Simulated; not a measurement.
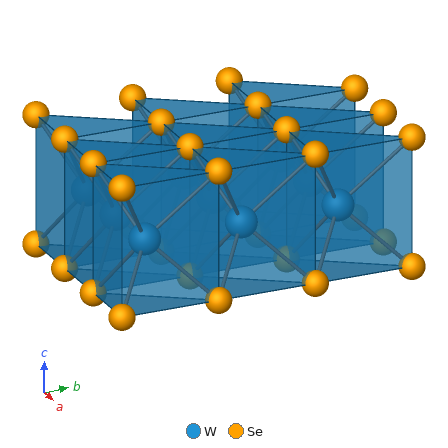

System: WSe₂, space group P-6m2 (No. 187). The picture shows the slab (repeated in the plane, vacuum cut away).

Structure:
```yaml
crystal:
  lattice:
    - [3.31794, 0.00000, 0.00000]
    - [-1.65897, 2.87342, 0.00000]
    - [0.00000, 0.00000, 16.65814]
  atoms:
    - { symbol: W, position: [0.00000, 0.00000, 0.00000] }
    - { symbol: Se, position: [0.33333, 0.66667, 0.09979] }
    - { symbol: Se, position: [0.33333, 0.66667, 0.90021] }
```

How it was computed, with an electronic-structure code: all atoms of one element of a crystal moved along a line, all else fixed, by plane-wave density functional theory with PAW datasets, free energies less that of the undisturbed cell; scalar-relativistic. Level: PBEsol with D3(BJ), no spin polarisation.

- wave cutoff: 420 eV
- k mesh: 12×12×2
- occupations: Gaussian
- smearing width: 0.05 eV
- k shift: (0, 0, 0) (mesh steps)
- start: as given
- moved element: W
- direction: (−0.5, −0.866, 0) (Cartesian unit vector)

The points at displacement −0.075, −0.025, 0.05 and 0.1 follow from computed ones by symmetry.

What does the calculation give for the energy change against displacement? The displacement takes the values −0.1000, −0.0750, −0.0500, −0.0250, 0.0000, 0.0125, 0.0250, 0.0375, 0.0500, 0.0625, 0.0750, 0.0875, 0.1000 Å.

The energy rises on both sides of the starting structure, which is therefore the lowest of these points. The energy change is 0.0910 eV/cell at displacement −0.1000 Å and 0.0910 eV/cell at 0.1000 Å; the lowest computed point is at displacement 0.0000 Å (0.0000 eV/cell). The harmonic force constant k (E = k x²/2 near the start) is 18.3 eV/Å².

```tsv
displacement (Å)	energy change (eV/cell)
-0.1000	0.0910
-0.0750	0.0512
-0.0500	0.0228
-0.0250	0.0057
0.0000	0.0000
0.0125	0.0014
0.0250	0.0057
0.0375	0.0128
0.0500	0.0228
0.0625	0.0356
0.0750	0.0512
0.0875	0.0697
0.1000	0.0910
```

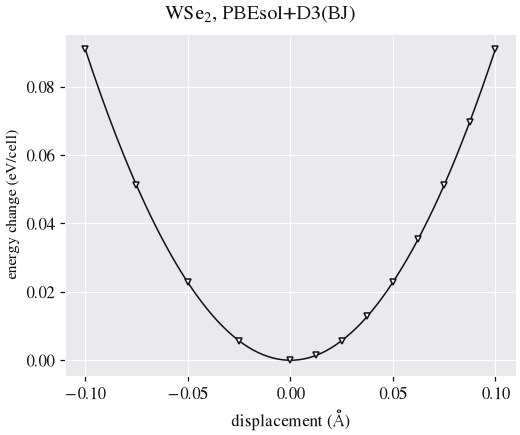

Limits of the calculation: reference crystal is not relaxed.

Run times: 9 of the runs behind this (PBEsol+D3(BJ) single point; inputs of 3 atoms) needed 12 to 70 s of wall time each (median 47 s), on one thread of Arm Neoverse V1. Launch command: `dft run input.yaml --threads 1 --pin off --max-ram 2560MiB --backend cpu --events-out ev --progress --plain --runs-dir out`. The hosts were shared, so the times are rough. The program was a development build.
